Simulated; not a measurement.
The coordinates of a crystal:

```
CELL_PARAMETERS angstrom
2.99770 0.00000 0.00000
0.00000 2.99770 0.00000
0.00000 0.00000 4.53074
ATOMIC_POSITIONS crystal
Co 0.00000 0.00000 0.00000
O 0.50000 0.50000 0.00000
Co 0.50000 0.50000 0.50000
O 0.00000 0.00000 0.50000
```

Interpret the file: composition, symmetry and coordination.

Answer. Composition: CoO. The atoms follow space group I4/mmm (No. 139); the Bravais lattice is body-centred tetragonal. It has 4 atoms to the cell (2 Co, 2 O). The polyhedra are CoO6 octahedra; they share corners and edges. The Co atoms are each bonded to six O in a distorted octahedral arrangement at 2.12 to 2.27 Å. Each O has six Co in a distorted octahedral arrangement at 2.12 to 2.27 Å. The bonds build a three-dimensional framework.

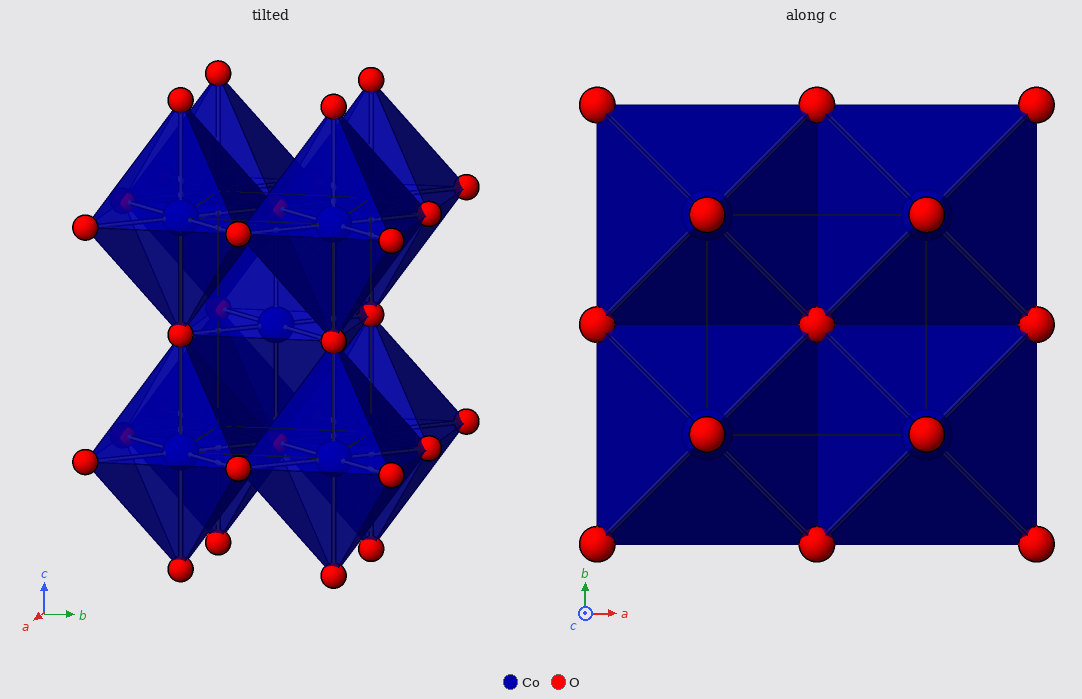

Structure drawing (polyhedral), viewed slightly off an axis and along the c axis. The edges of the conventional unit cell are marked. Some atoms of the next cells are drawn as well. Colours: cobalt blue, oxygen red.

Provenance: a structure as deposited in the Crystallography Open Database. What is shown is the relaxed result from DFT PBE+U, scalar-relativistic, plane waves, PAW.

Timing: a run of the PBE+U cell relaxation behind this (2 atoms in its input) took 92 s (wall time) on one thread of Arm Neoverse V1, with a peak memory of 0.61 GiB. Command: `dft run input.yaml --threads 1 --pin off --max-ram 2560MiB --backend cpu --events-out ev --progress --plain --runs-dir out`. The host was shared, and the program was a development build.
